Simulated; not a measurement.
# NaZnSb: what the fields show

```yaml
crystal:
  lattice:
    - [4.47953, 0.00000, 0.00000]
    - [0.00000, 4.47953, 0.00000]
    - [0.00000, 0.00000, 7.48595]
  atoms:
    - { symbol: Zn, position: [0.00000, 0.00000, 0.50000] }
    - { symbol: Zn, position: [0.50000, 0.50000, 0.50000] }
    - { symbol: Na, position: [0.50000, 0.00000, 0.15711] }
    - { symbol: Na, position: [0.00000, 0.50000, 0.84289] }
    - { symbol: Sb, position: [0.50000, 0.00000, 0.72266] }
    - { symbol: Sb, position: [0.00000, 0.50000, 0.27734] }
```

Space group P4/nmm.

Method: DFT, PAW plane waves, PBE.

The density is the valence pseudo-density of a PAW calculation; it isn't the true density close to the nuclei.

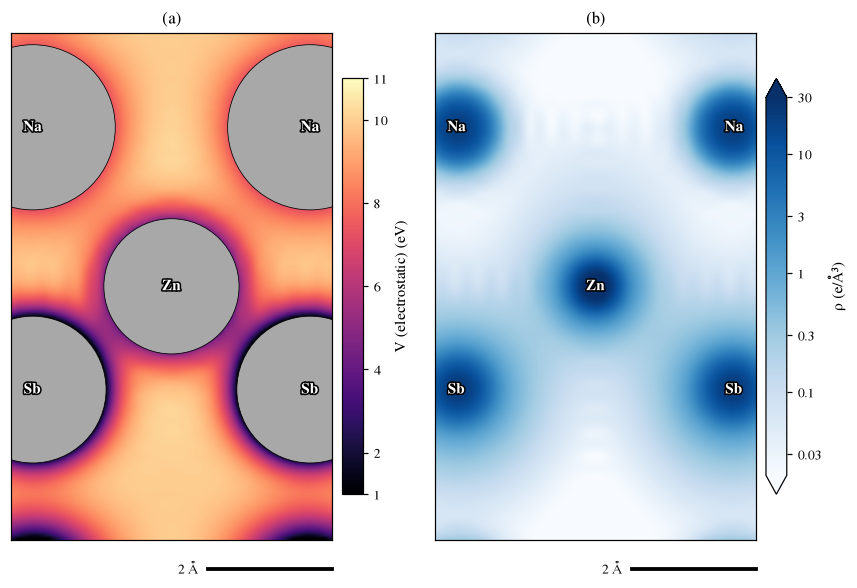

Figure 1. (a) electrostatic potential (local pseudopotential plus Hartree) felt by an electron; (b) valence charge density (pseudo) on the (100) plane of the conventional cell. Grey discs cover the atomic cores in the potential map.

**What do the fields say about this system?**

- Atoms in the plane: Zn, Na and Sb.
- Zn–Sb (2.79 Å): the density is about 0.3 e/Å³ at the midpoint.
- Na–Zn (3.41 Å): the density is about 0.06 e/Å³ at the midpoint, with its minimum of 0.04 e/Å³ about 1.4 Å from Na.
- Between the atoms the lowest density in this plane is 0.01 e/Å³.
- Outside the cores the potential energy rises away from the atoms and is highest about 2.3 Å from the nearest atoms; its zero is arbitrary.

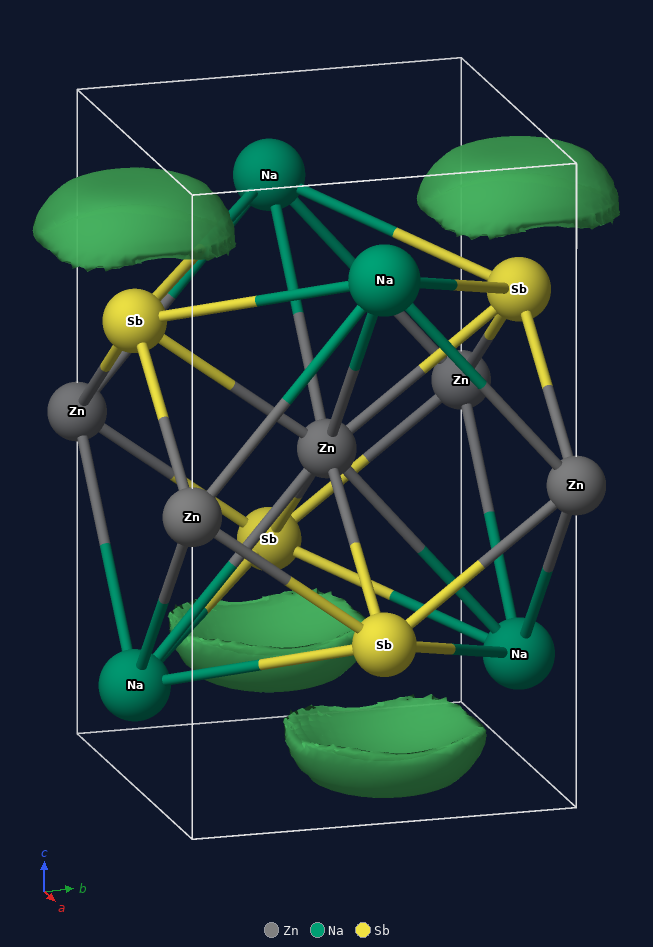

Figure 2. Isosurface of the ELF at 0.7 (green), seen slightly off an axis. Core shells and regions of very low density are left out. Sticks mark near contacts.

**Where are the electrons localised?**

At this value the surface marks out two lobes of the valence shell of Sb pointing towards Na, counted in one cell of 6 atoms. Any copies at cell faces, edges or corners count once. Profiles from the grid: Zn–Sb (2.79 Å): the ELF reaches about 0.55 near the midpoint. Na–Sb (3.25 Å): the ELF peaks at about 0.80 in the valence shell of Sb, 1.5 Å from its nucleus, and is about 0.75 at the midpoint.

**Which way does charge flow, and how much by Bader's partition?**

Electrons move from Na towards Sb. Bader charges: Zn +0.23, Na +0.81 and Sb −1.04 e.

Run time: the run behind this (6 atoms in its input) needed 55 s on 2 threads (processor not recorded). The command was `dft run input.yaml --threads 2 --pin off --max-ram 2560MiB --backend cpu --events-out ev --progress --plain --runs-dir out`. The program was a development build.
